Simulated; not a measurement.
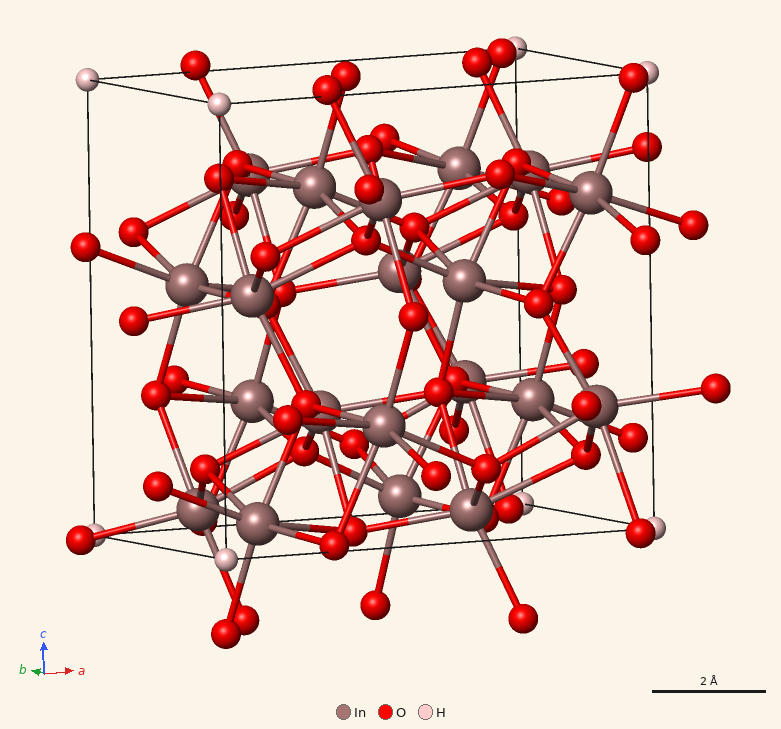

The figure gives a ball-and-stick picture of the atoms, viewed from a general direction. Atoms at the boundary of the simulation cell (the box) are drawn once for each face, edge or corner they touch. Some atoms of the next cells are drawn as well. Cell: a = 8.102 Å, b = 8.102 Å, c = 8.102 Å, α = 86.97°, β = 86.97°, γ = 86.97°.

- The stoichiometry is In16HO24.
- The atoms as placed leave only P1.
- With Z = 1, the cell contains 16 In, 1 H, 24 O.

The cell started as a structure listed in the Materials Project, repeated into a supercell with a point defect put in. The atoms were relaxed in a fixed cell with DFT PBE, scalar-relativistic, plane waves, PAW.

Time and hardware: the PBE relaxation behind this (41 atoms in its input) needed 3.7 min of wall time on 4 threads of Arm Neoverse V2, with a peak memory of 2.3 GiB. The host was shared, and the program was a development build.
